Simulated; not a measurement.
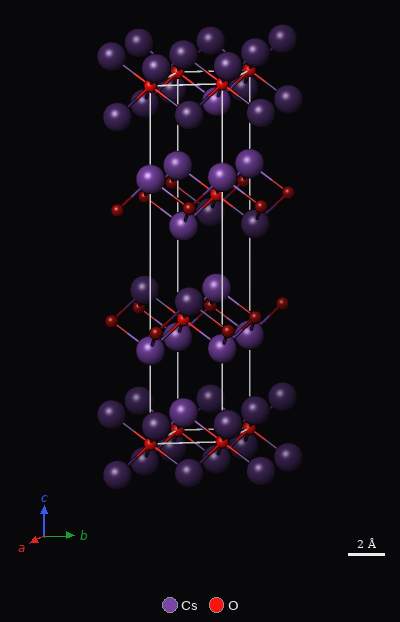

The structure (ball-and-stick view of the cell 3 times as large as that of the calculation, set on its symmetry axes, seen slightly off an axis; neighbours outside the cell are drawn fainter). Near neighbours in the crystal (not all of them lie inside the picture): Cs has 3 O at 2.81 Å; O has 6 Cs at 2.81 Å.

# Run report: Cs2O, single-point calculation

The run: single-point calculation of Cs2O (R-3m, 3 atoms in the cell). Method and program: DFT, PBEsol, all-electron LAPW, scalar-relativistic; levels and slopes about the band extrema at the converged density, no spin polarisation.

The structure derives from an entry of the Crystallography Open Database.

Input file:
```yaml
crystal:
  lattice:
    - [2.05526756955, 1.18660928454, 6.90966131341]
    - [-2.05526756955, 1.18660928454, 6.90966131341]
    - [0.0, -2.37321856908, 6.90966131341]
  atoms:
    - { symbol: Cs, position: [0.260606400971, 0.260606400971, 0.260606400971] }
    - { symbol: Cs, position: [0.739393599029, 0.739393599029, 0.739393599029] }
    - { symbol: O, position: [0.0, 0.0, 0.0] }
kpoints:
  mp_grid: { grid: [6, 6, 6] }
scf:
  occupations: { method: fixed }
hamiltonian:
  xc: pbesol
  pseudopotentials: { kind: all_electron, lapw: { basis_error: 0.001 } }
output:
  eigenstates:
    kpoints:
      - [0.0, 0.0, 0.0]
      - [0.00163553, -0.00163553, 0.0]
      - [0.00327106, -0.00327106, 0.0]
      - [0.00654212, -0.00654212, 0.0]
      - [0.000944274, 0.000944274, -0.001888547]
      - [0.001888547, 0.001888547, -0.003777095]
      - [0.003777095, 0.003777095, -0.007554189]
      - [0.005498534, 0.005498534, 0.005498534]
      - [0.010997068, 0.010997068, 0.010997068]
      - [0.021994135, 0.021994135, 0.021994135]
      - [0.001824197, -0.000488792, -0.001335405]
      - [0.003648393, -0.000977584, -0.002670809]
      - [0.007296787, -0.001955168, -0.005341618]
      - [0.005044545, 0.002731556, 0.003888051]
      - [0.01008909, 0.005463112, 0.007776101]
      - [0.020178179, 0.010926225, 0.015552202]
      - [0.004555753, 0.004555753, 0.002552646]
      - [0.009111506, 0.009111506, 0.005105292]
      - [0.018223011, 0.018223011, 0.010210584]
      - [0.00466403, 0.002775483, 0.002084227]
      - [0.009328061, 0.005550966, 0.004168453]
      - [0.018656121, 0.011101932, 0.008336907]
      - [0.0, 0.0, -0.5]
      - [0.00163553, -0.00163553, -0.5]
      - [0.00327106, -0.00327106, -0.5]
      - [0.00654212, -0.00654212, -0.5]
      - [0.000944274, 0.000944274, -0.501888547]
      - [0.001888547, 0.001888547, -0.503777095]
      - [0.003777095, 0.003777095, -0.507554189]
      - [0.005498534, 0.005498534, -0.494501466]
      - [0.010997068, 0.010997068, -0.489002932]
      - [0.021994135, 0.021994135, -0.478005865]
      - [0.001824197, -0.000488792, -0.501335405]
      - [0.003648393, -0.000977584, -0.502670809]
      - [0.007296787, -0.001955168, -0.505341618]
      - [0.005044545, 0.002731556, -0.496111949]
      - [0.01008909, 0.005463112, -0.492223899]
      - [0.020178179, 0.010926225, -0.484447798]
      - [0.004555753, 0.004555753, -0.497447354]
      - [0.009111506, 0.009111506, -0.494894708]
      - [0.018223011, 0.018223011, -0.489789416]
      - [0.00466403, 0.002775483, -0.497915773]
      - [0.009328061, 0.005550966, -0.495831547]
      - [0.018656121, 0.011101932, -0.491663093]
    de_dk: true
    e_range: [-3, 3.941428727585]
checkpoint:
  read: ck
  post_process_only: true
```

Run on 1 thread of Arm Neoverse V1, 112 GiB of memory available, shared host.

Command:
```bash
dft run input.yaml --threads 1 --pin off --max-ram 3072MiB --backend cpu --events-out ev --progress --plain --runs-dir out
```

Output:
```
LAPW: plane waves up to 7.010 Å⁻¹, error target 1.0e-3 eV per atom; small_component_spin mean_spin; O in spheres of 1.317 Å, 6 of its electrons in bands, Dirac shells []; Cs in spheres of 1.494 Å, 27 of its electrons in bands, Dirac shells [] (how accurate: hamiltonian.pseudopotentials.lapw.basis_error, Limitations)
Engine: dft, aarch64-unknown-linux-gnu
Pseudopotentials: kind: all_electron
Pseudopotential: Cs, LAPW, valence charge 27, lapw/all_electron/scalar/gaussian/Cs, Koelling and Harmon's equation, gaussian nucleus
Pseudopotential: O, LAPW, valence charge 6, lapw/all_electron/scalar/gaussian/O, Koelling and Harmon's equation, gaussian nucleus
Functional definition: PBEsol
  exchange = pbesol_x
  correlation = pbesol_c
Crystal: 3 atoms, lattice volume = 101.108 Å³
Basis set: ecut = 187.22232492901315 eV, 585 PW (Γ), FFT grids on a1−a3, a2−a3, a3, exchange–correlation at level 2
Bands: 36, of which v1, the nominal top of the filled ones, is band 30 counted from 1 (29 counted from 0)
Symmetry: 12 space group operations
Space group: R-3m (ITA 166), of the structure as read, at distance tolerance 4.7e-5 Å
k-points: 32 of 216
Non-local potential: Cs, projectors of the file, none
Non-local potential: O, projectors of the file, none
Initial density: read from a saved state, or passed on in memory by an earlier SCF of this step, an earlier step, the calling program or the single point that the run made first
Stability of the state it starts from, as read at its close in the unpolarized treatment: not read negative (Ritz values of 1 − χ₀K, real part plus size of imaginary part, from 0.88 to 0.91, by its mixing steps under the symmetry group of the SCF that read it)
Initial wavefunctions: plane waves of lowest kinetic energy (no species holds an atomic orbital)
Functional: x = pbesol(κ = 0.804, μ = 0.12345679012345678), c = pbesol(β = 0.046)
NSCF: frozen V_eff on 32 k-points
the basis was enlarged: its passes take 716.4 KiB over the memory plan, 1 of 1 planned eigensolver slots
SCF 1: post-processed at a frozen density
NSCF: frozen V_eff on 44 k-points
post-processed at a frozen density (a non-self-consistent diagonalisation pass)
Frozen density: held to its close (this run's Kohn–Sham map moves it by 0.963 times the closing residual that it is held to, a close tighter than 2.5e-8 e/Å³ being held as that figure; up to 4 times is held)
Free energy (F): -425643.658171 eV
Harris-Foulkes:  -425643.658171 eV  (|F-HF|=2.33e-10)
Internal energy: -425643.658171 eV  (E = F + TS)
E sigma→0 (E₀):  -425643.658171 eV
Fermi energy:    8.392058 eV
--- Per-component energies (eV) ---
  E_band       = -3793.354856
  E_kinetic    = 452323.655329
  E_xc         = -10538.331865
  E_electrostatic = -867428.981636  (all electrons and nuclei)
  E_smearing   = -0.000000  (= −TS)
  E_closure    = 0.000000  (closes the sum)
  E_atoms      = -425633.382677  (free atoms, spherical and without spin; not in F)
  Σ components = -425643.658171   (vs F -425643.658171, Δ=0.00e0)
--- Band table (eV; the first three rows and the last of 32) ---
  k-point 0: bands = ["-205.7894", "-205.7894", "-146.4246", "-146.4246", "-146.4115", "-146.4115", "-146.4115", "-146.4115", "-60.0887", "-60.0887", "-60.0818", "-60.0818", "-60.0816", "-60.0816", "-60.0705", "-60.0705", "-60.0705", "-60.0705", "-13.0617", "-12.7511", "-6.2346", "-0.1867", "0.8134", "0.8134", "0.8913", "0.9655", "0.9655", "7.4684", "7.8018", "7.8018", "9.3335", "12.1245", "13.3107", "13.7022", "13.7022", "14.8101"]
  k-point 1: bands = ["-205.7894", "-205.7894", "-146.4246", "-146.4246", "-146.4115", "-146.4115", "-146.4115", "-146.4115", "-60.0887", "-60.0887", "-60.0818", "-60.0818", "-60.0816", "-60.0816", "-60.0705", "-60.0705", "-60.0705", "-60.0705", "-12.9978", "-12.7284", "-6.2741", "-0.2083", "0.4117", "0.6830", "0.7751", "0.8767", "0.9249", "7.6476", "7.8438", "7.9059", "10.0036", "12.2081", "12.9046", "13.4582", "13.9801", "14.2446"]
  k-point 2: bands = ["-205.7894", "-205.7894", "-146.4246", "-146.4246", "-146.4115", "-146.4115", "-146.4115", "-146.4115", "-60.0887", "-60.0886", "-60.0818", "-60.0818", "-60.0816", "-60.0816", "-60.0705", "-60.0705", "-60.0705", "-60.0704", "-12.8534", "-12.6934", "-6.3684", "-0.3132", "0.0274", "0.3214", "0.4696", "0.6964", "0.8144", "7.7897", "8.0736", "8.2425", "10.7511", "11.8894", "12.7685", "12.8178", "14.3192", "14.5357"]
  k-point 31: bands = ["-205.7894", "-205.7894", "-146.4246", "-146.4246", "-146.4115", "-146.4115", "-146.4115", "-146.4115", "-60.0887", "-60.0887", "-60.0818", "-60.0818", "-60.0816", "-60.0816", "-60.0705", "-60.0705", "-60.0705", "-60.0705", "-13.0232", "-12.7946", "-6.2231", "0.2712", "0.3369", "0.8483", "0.8483", "0.9282", "0.9282", "7.4037", "7.8095", "7.8095", "10.4205", "11.4275", "12.7052", "13.9369", "13.9369", "14.6584"]
```

Key numbers:

```csv
quantity,value
outcome,converged
space group (tolerance 0.01 Å),R-3m (166)
electrons in bands (core shells apart),60
free energy,−425643.6582 eV
Fermi energy,8.392 eV
gap on the k-point mesh,0.94 eV
wall time,25 s
peak memory,0.33 GiB
```
